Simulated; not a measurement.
System: Zn15HgSe16 (cell charge −1, with a compensating background) (cell with a defect).

Input file:

```
crystal:
  lattice:
    - [-5.7317611754, 5.7317611754, -5.7317611754]
    - [5.7317611754, -5.7317611754, -5.7317611754]
    - [-5.7317611754, -5.7317611754, 5.7317611754]
  atoms:
    - { symbol: Hg, position: [0.5, 0.25, 0.25], spin: 0.2 }
    - { symbol: Zn, position: [0.2475613628, 0.25, 0.5026223534] }
    - { symbol: Zn, position: [0.0, 0.25, 0.75] }
    - { symbol: Zn, position: [0.7526223534, -0.0024386372, 0.25] }
    - { symbol: Zn, position: [0.7526223534, 0.25, -0.0024386372] }
    - { symbol: Zn, position: [0.5, -0.0024386372, 0.5026223534] }
    - { symbol: Zn, position: [0.2473776466, -0.0026223534, 0.7449390095] }
    - { symbol: Zn, position: [0.0, 0.75, 0.25] }
    - { symbol: Zn, position: [0.9949390095, 0.9973776466, 0.9973776466] }
    - { symbol: Zn, position: [0.7524386372, 0.7550609905, 0.5024386372] }
    - { symbol: Zn, position: [0.5, 0.75, 0.75] }
    - { symbol: Zn, position: [0.2475613628, 0.5026223534, 0.25] }
    - { symbol: Zn, position: [0.2473776466, 0.7449390095, -0.0026223534] }
    - { symbol: Zn, position: [0.0050609905, 0.5024386372, 0.5024386372] }
    - { symbol: Zn, position: [0.7524386372, 0.5024386372, 0.7550609905] }
    - { symbol: Zn, position: [0.5, 0.5026223534, -0.0024386372] }
    - { symbol: Se, position: [0.5, -0.0170771114, 0.25], spin: 0.2 }
    - { symbol: Se, position: [0.2494051382, -0.0005948618, 0.4975887592] }
    - { symbol: Se, position: [0.001816379, 0.0024112408, 0.751816379] }
    - { symbol: Se, position: [0.7505948618, 0.748183621, 0.25] }
    - { symbol: Se, position: [0.7475887592, -0.0005948618, -0.0005948618] }
    - { symbol: Se, position: [0.5, 0.748183621, 0.5005948618] }
    - { symbol: Se, position: [0.2524112408, 0.751816379, 0.751816379] }
    - { symbol: Se, position: [-0.001816379, 0.5005948618, 0.25] }
    - { symbol: Se, position: [0.001816379, 0.751816379, 0.0024112408] }
    - { symbol: Se, position: [0.7670771114, 0.5170771114, 0.5170771114], spin: 0.2 }
    - { symbol: Se, position: [0.5, 0.5005948618, 0.748183621] }
    - { symbol: Se, position: [0.2329228886, 0.25, 0.25], spin: 0.2 }
    - { symbol: Se, position: [0.2494051382, 0.4975887592, -0.0005948618] }
    - { symbol: Se, position: [-0.001816379, 0.25, 0.5005948618] }
    - { symbol: Se, position: [0.7505948618, 0.25, 0.748183621] }
    - { symbol: Se, position: [0.5, 0.25, -0.0170771114], spin: 0.2 }
  host:
    lattice:
      - [0.0, 2.8658805877, 2.8658805877]
      - [2.8658805877, 0.0, 2.8658805877]
      - [2.8658805877, 2.8658805877, 0.0]
    atoms:
      - { symbol: Zn, position: [0.0, 0.0, 0.0] }
      - { symbol: Se, position: [0.75, 0.75, 0.75] }
total_charge: -1
basis:
  ecutwfc: 420
  xc_grid: 2
kpoints:
  mp_grid: { grid: [2, 2, 2], shift: [0.5, 0.5, 0.5] }
hamiltonian:
  xc: pbe
scf:
  occupations: { method: gaussian, width: 0.01 }
output:
  forces: true
  stress: false
  eigenvalues: true
  populations: true
  charged_corrections:
    defect_position: [0.5, 0.25, 0.25]
    epsilon: [[10.789, 0.0, 0.0], [0.0, 10.789, 0.0], [0.0, 0.0, 10.789]]
  write_density: true
  write_potential: true
  elf: true
  volumetric_format: npy
magnetization:
  spin_polarized: true
relax:
  adjacent_minimum: "off"
  f_tol: 0.025
  max_steps: 45
```

Launched as:

```sh
dft run input.yaml --threads 4 --pin off --max-ram 10240MiB --backend cpu --events-out ev --progress --plain --runs-dir out
```

The fields are those of the run's last geometry, not of the input's.

Spin-polarised.

The calculation used an electronic-structure code, DFT PBE, scalar-relativistic, plane waves, PAW.

**Predict the valence pseudo-density and electron localisation function between the atoms.**

Zn–Se (2.44 Å): the density is about 0.47 e/Å³ at the midpoint; the ELF is about 0.60 at the midpoint.
Hg–Se (2.72 Å): ρ is about 0.37 e/Å³ halfway; the ELF is about 0.30 at the midpoint.
Zn–Se (2.47 Å): ρ at the midpoint is about 0.45 e/Å³, with its minimum of 0.39 e/Å³ about 1.1 Å from Zn; the ELF is about 0.60 at the midpoint.

**Does the calculation give a band gap?**

It has no gap at the Fermi level in this calculation.

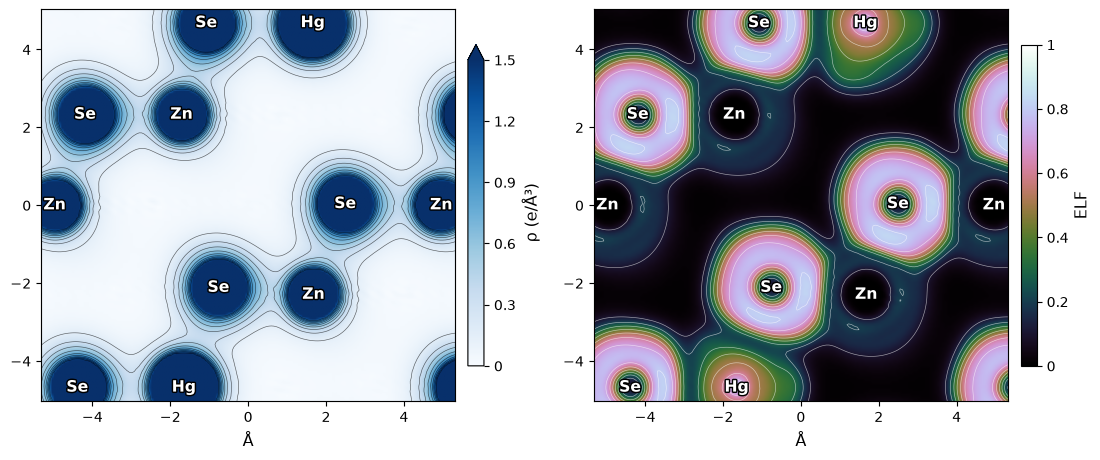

Computed valence pseudo-density and electron localisation function on the (011̄) plane of the calculation cell, in this order. 

Core electrons are frozen (PAW), and the valence fields are smoothed inside the atomic spheres.

The PBE relaxation behind this (32 atoms in its input) took 83 s of wall time on 4 threads of Intel Xeon 6975P-C (Granite Rapids), with a peak memory of 4 GiB. The machine was shared with other jobs. The program was a development build.
